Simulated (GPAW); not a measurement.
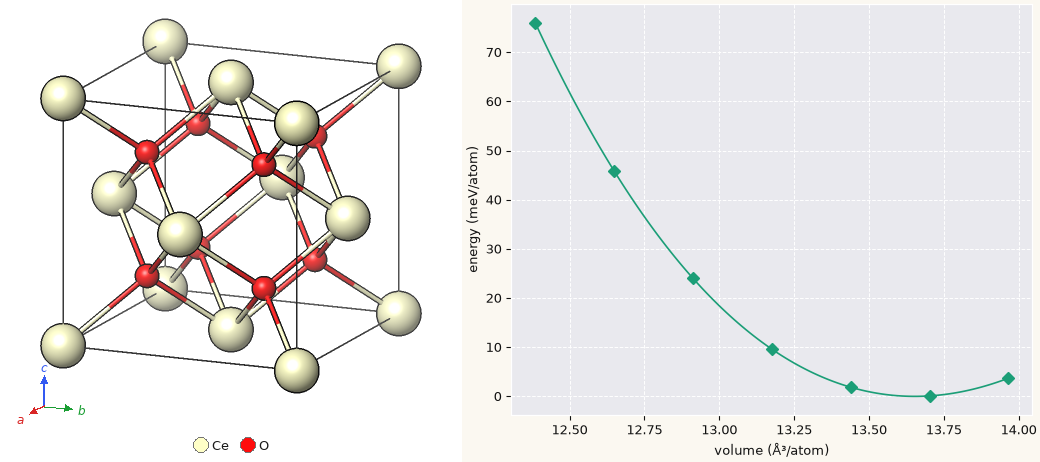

The plot gives the computed energy against volume for CeO₂, space group Fm-3m (No. 225). The conventional cell is drawn beside the plot.

Starting cell:
```
Ce O
1.0
     0.00000    2.70365    2.70365
     2.70365    0.00000    2.70365
     2.70365    2.70365    0.00000
Ce O
1 2
Cartesian
  0.0000 0.0000 0.0000
  4.0555 4.0555 4.0555
  1.3518 1.3518 1.3518
```

Calculation (GPAW 26.7.0): PAW DFT in plane waves, on a grid or in atomic orbitals, collinear spins; energies at scaled volumes of the given cell, shape and fractions fixed, counted from the fit's minimum, third-order Birch-Murnaghan fit. Level: PBE, collinear spin.

```json
{"setting": "k mesh", "value": "6×6×6"}
{"setting": "occupations", "value": "Fermi–Dirac"}
{"setting": "smearing width", "value": "0.05 eV"}
{"setting": "potentials", "value": "GPAW PAW data sets (gpaw data 1.2.1)"}
{"setting": "wave cutoff", "value": "800 eV"}
{"setting": "program settings", "value": "basis pw"}
```

This calculation gives: equilibrium volume 13.65 Å³/atom and bulk modulus 172 GPa.

Now the level changes from PBE to LDA, Hubbard U: Ce f 5 eV. How do these quantities change?

The equilibrium volume falls from 13.65 to 12.92 Å³/atom (−5.3 %) and the bulk modulus rises from 172 to 217 GPa (+26 %).

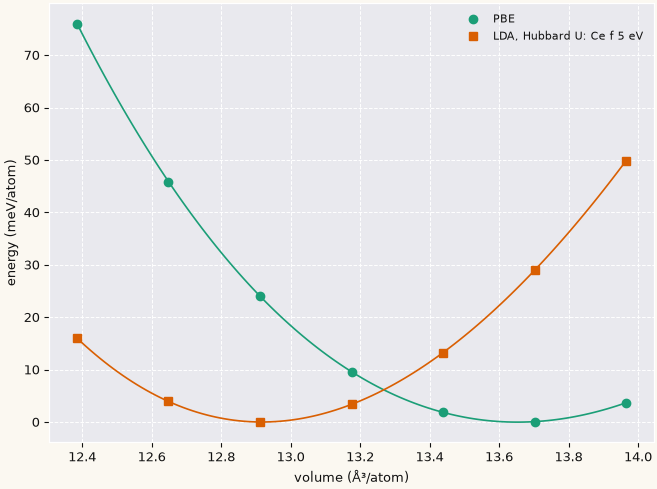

The two results together.

For PBE, limits of the calculation: compensation charges of f shells cut short; may lie on a higher state.

For LDA, Hubbard U: Ce f 5 eV, limits of the calculation: compensation charges of f shells cut short; may lie on a higher state.

V0 and the bulk modulus come from third-order Birch–Murnaghan fits.

Wall time of the runs with 3 atoms in the input: LDA+U equation of state, 5.2 min; PBE equation of state, 5.4 min. They ran on one thread of Arm Neoverse V1. The times give a sense of scale, and aren't a controlled comparison. The hosts were shared with other jobs, which can slow a run.
